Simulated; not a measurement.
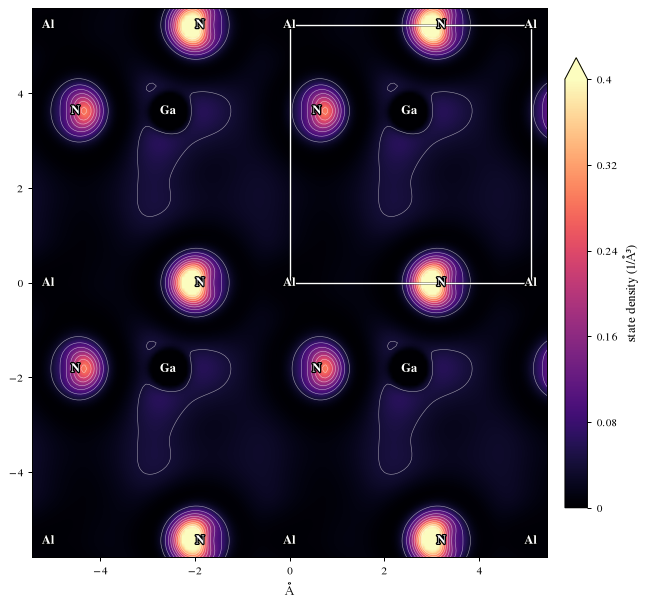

Figure 1: AlGaN2. Density of the Kohn–Sham states from +3.4 to +4.0 eV about the valence-band maximum (the bottom of the conduction band), scaled to one electron a cell: a map on the (110) plane of the conventional cell.

Space group P3m1. The cell comes from a database of computed structures, not from a measurement.

Method: DFT r2SCAN, scalar-relativistic, plane waves, PAW.

Core electrons are frozen (PAW), so the fields are smoothed inside the atomic spheres.

Q: What is the character of these states?

A: Löwdin projections on the PAW files' atomic orbitals give N 2s (40 %), Ga 4s (30 %) and Al 3s (10 %). In space (atomic cells sized by Bader volumes) the density divides as N about 75 %, Ga about 20 % and Al little. The two measures disagree here: the projection uses a minimal set of atomic orbitals, while the spatial cells share out diffuse density by volume. It nearly vanishes midway along the shortest Al–N contact. It nearly vanishes midway along the shortest Ga–N contact.

Cost: of two timed runs behind this (inputs of 4 atoms), the shorter needed 6.1 s of wall time and the longer 34 s, on 2 threads of AMD EPYC 7R43 (Zen 3). Launch command: `dft run input.yaml --threads 2 --pin off --max-ram 4096MiB --backend cpu --events-out ev --progress --plain --runs-dir out`. The hosts were shared, and the program was a development build.
